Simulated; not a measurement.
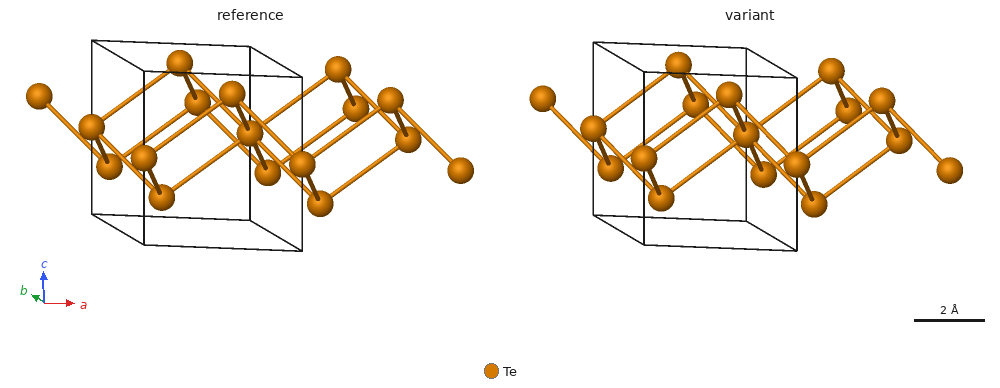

Left: a symmetric starting cell of Te. Right: the same structure after one change, at the same scale. A ball-and-stick model of the conventional cell (3 times the calculation's cell), repeated 2 × 2 × 1 with one cell outlined, seen slightly off an axis. Lengths and directions refer to the drawn axes.

Method: DFT PBEsol, scalar-relativistic, plane waves, PAW. Set-up: plane-wave cutoff 420 eV; k-point mesh 15 × 15 × 15; occupations gaussian; smearing width 0.1 eV; no spin polarisation.

**What was changed?**

The cell is strained by −0.4 % along c and −3.4 % across it (volume −7.1 %), the atoms keeping their fractional coordinates. No relaxation follows. The starting cell wasn't computed here and needn't be at equilibrium, so the pressure needn't be due to the change alone.

**What does the change do?**

The pressure is 5.0 GPa (not all of it need come from the change, since the unchanged cell can be under pressure at this level too). The principal stresses (compression positive) are 4.6 GPa along c and 5.1 GPa across it. All forces vanish by symmetry. Some distances before and after: Te–Te 3.154 → 3.074 Å. The space group stays R-3m (No. 166).

The PBEsol single point behind this needed 9.5 s (wall time) on one thread (processor not recorded). Command: `dft run input.yaml --threads 1 --pin off --max-ram 1331MiB --backend cpu --events-out ev --progress --plain --runs-dir out`. The program was a development build.
